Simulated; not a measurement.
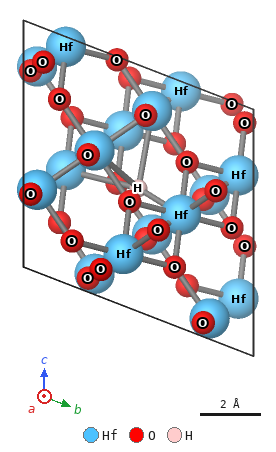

A defect cell of composition Hf16HO32, before the relaxation. Style: ball-and-stick. Shown: the cell of the calculation (origin shifted), along the a axis.

Case: H interstitial, charge +0, atoms relaxed at the host's cell.

Method: DFT PBEsol, scalar-relativistic, plane waves, PAW.

Set-up: plane-wave cutoff 420 eV; k-point mesh 2 × 2 × 2; occupations gaussian; smearing width 0.01 eV; mesh shifted by (0.5, 0.5, 0.5); collinear spin; atoms relaxed in a fixed cell; force threshold 0.025 eV/Å; at most 45 steps.

```
Hf O H
1.0
     4.83012    4.83012   -6.41943
    -4.83012    4.83012    6.41943
     4.83012   -4.83012    6.41943
Hf O H
16 32 1
Direct
  0.50000 0.50000 0.00000
  0.50000 0.75000 0.25000
  0.50000 0.00000 0.50000
  0.50000 0.25000 0.75000
  0.00000 0.00000 0.00000
  0.00000 0.25000 0.25000
  0.00000 0.50000 0.50000
  0.00000 0.75000 0.75000
  0.50000 0.37500 0.37500
  0.50000 0.62500 0.62500
  0.50000 0.87500 0.87500
  0.50000 0.12500 0.12500
  0.00000 0.87500 0.37500
  0.00000 0.12500 0.62500
  0.00000 0.37500 0.87500
  0.00000 0.62500 0.12500
  0.50000 0.52752 0.22248
  0.50000 0.77752 0.47248
  0.50000 0.02752 0.72248
  0.50000 0.27752 0.97248
  0.00000 0.02752 0.22248
  0.00000 0.27752 0.47248
  0.00000 0.52752 0.72248
  0.00000 0.77752 0.97248
  0.30503 0.15252 0.15252
  0.30503 0.40251 0.40251
  0.30503 0.65252 0.65252
  0.30503 0.90251 0.90251
  0.80503 0.65252 0.15252
  0.80503 0.90251 0.40251
  0.80503 0.15252 0.65252
  0.80503 0.40251 0.90251
  0.69497 0.34748 0.34748
  0.69497 0.59748 0.59748
  0.69497 0.84748 0.84748
  0.69497 0.09748 0.09748
  0.19497 0.84748 0.34749
  0.19497 0.09748 0.59748
  0.19497 0.34749 0.84748
  0.19497 0.59748 0.09748
  0.50000 0.22248 0.52752
  0.50000 0.47248 0.77752
  0.50000 0.72248 0.02752
  0.50000 0.97248 0.27752
  0.00000 0.72248 0.52752
  0.00000 0.97248 0.77752
  0.00000 0.22248 0.02752
  0.00000 0.47248 0.27752
  0.32500 0.31562 0.04062
```

Question: Where does the relaxation end?

Answer: H49 moves most: 0.26 Å roughly along [−1 −3 −1]. Largest moves by element: H 0.26 Å, O 0.15 Å, Hf 0.07 Å. The cell doesn't change. Among the contacts that change: Hf12–H49 2.867 → 2.705 Å, Hf5–H49 2.915 → 2.778 Å, Hf1–H49 1.957 → 2.037 Å, Hf9–H49 2.632 → 2.708 Å. Bond angles that change, for instance: Hf1–O17–Hf9 129.7° → 125.9°, Hf2–O17–Hf9 129.7° → 133.0°, Hf9–O33–Hf12 100.6° → 102.8°. After 5 geometry steps the energy has fallen by 0.242 eV per cell of the calculation. The largest force component goes from 1.1 to 0.019 eV/Å.

The end point in the same view:

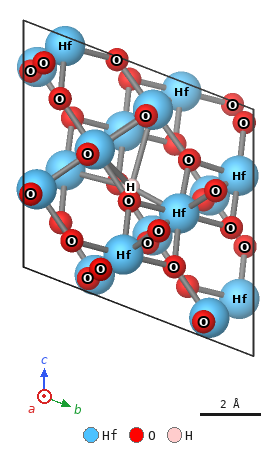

Run time: the PBEsol relaxation behind this (49 atoms in its input) took 9.5 min (wall time) on 4 threads of AMD EPYC 7B13 (Zen 3), with a peak memory of 4.6 GiB. Command: `dft run input.yaml --threads 4 --pin off --max-ram 10240MiB --backend cpu --events-out ev --progress --plain --runs-dir out`. The machine was shared, and the program was a development build.
